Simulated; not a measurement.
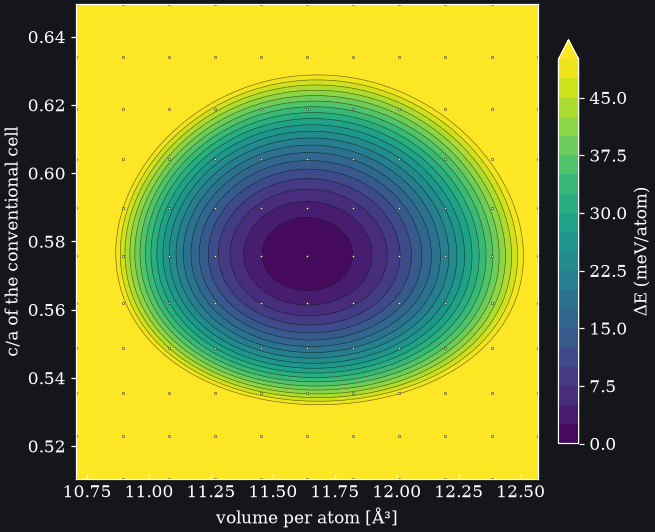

TaO₂ (P4_2/mnm, No. 136; 6 atoms in the cell). The energy is mapped over volume and the cell's shape. Coordinates scanned: (1) volume per atom; (2) c/a of the conventional cell. Nothing is relaxed (fractional coordinates fixed). The grid has 11 × 11 points. Points are written as (first, second). Energies are in meV/atom, from the lowest grid point. All numbers below come from DFT PBEsol, scalar-relativistic, plane waves, PAW. Settings: cutoff 520 eV, k-mesh 10×10×16 in the order of the run's cell vectors, gaussian smearing 0.15 eV, no spin polarisation.

The picture shows filled contours, dots at the grid points, one colour for all values above the top of the scale. Between grid points the surface is interpolated.

**Estimate the position of the minimum and the force constants in these coordinates.**

The interpolated minimum is at volume per atom ≈ 11.638 Å³, c/a of the conventional cell ≈ 0.576. The curvatures there are about 0.89 eV/(Å³)² and 260 eV, with a cross term of about 0 eV/Å³ (per cell of 6 atoms). Round the minimum the two coordinates are nearly uncoupled.

PAW datasets: the set soft_1.

Timing: a run of the calculation behind this (6 atoms in its input) took 19 min of wall time on 4 threads of Arm Neoverse V1. Launch command: `dft run input.yaml --threads 4 --pin off --max-ram 8192MiB --backend cpu --events-out ev --progress --plain --runs-dir out`. The host was shared with other jobs. The program was a development build.
